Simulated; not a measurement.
System: SnO, space group P4/nmm (No. 129), 4 atoms in the cell.

```
Sn O
1.0
     3.80200    0.00000    0.00000
     0.00000    3.80200    0.00000
     0.00000    0.00000    4.83600
Sn O
2 2
Direct
  0.00000 0.50000 0.23850
  0.50000 0.00000 0.76150
  0.00000 0.00000 0.00000
  0.50000 0.50000 0.00000
```

Computed with an electronic-structure code: DFT, LDA, PAW with the program's default frozen-core files, scalar-relativistic, no spin polarisation, 6×6×5 k mesh, 420 eV cutoff.

Predict the main features of the band structure. The path is Γ–X–M–Γ–Z–R–A–Z–X.

The bands leave a gap. The gap along this path is 0.09 eV and indirect, from the valence-band top between M and Γ to the conduction-band bottom at M; the smallest direct gap is 1.99 eV, at M. It is not wide against the smearing used. The top valence band spans 2.7 eV and the lowest conduction band 3.1 eV. The direct gaps are 1.99 eV at M, 4.30 eV at R and 5.85 eV at X.

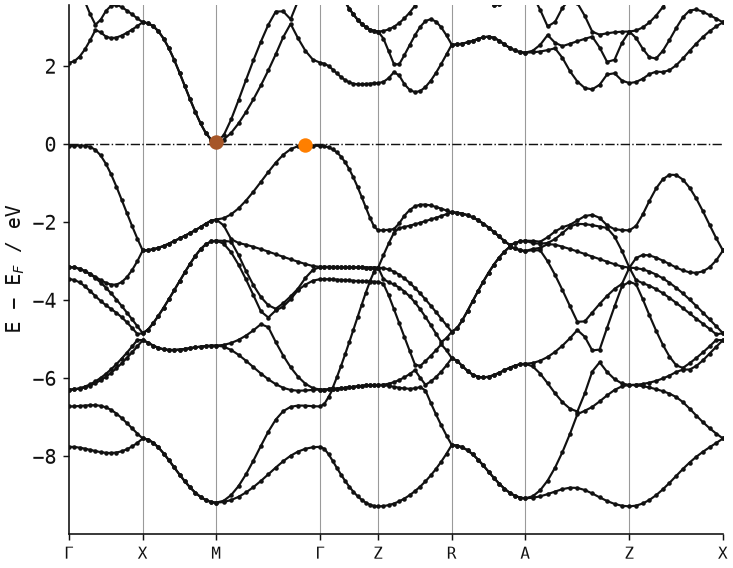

Band structure. Energies are counted from the Fermi level. The path runs straight from each named point to the next.

Timing: the run behind this (4 atoms in its input) took 33 s of wall time on one thread of Arm Neoverse V2, with a peak memory of 0.38 GiB. The command was `dft run input.yaml --threads 1 --pin off --max-ram 4096MiB --backend cpu --events-out ev --progress --plain --runs-dir out`. The host was shared, and the program was a development build.
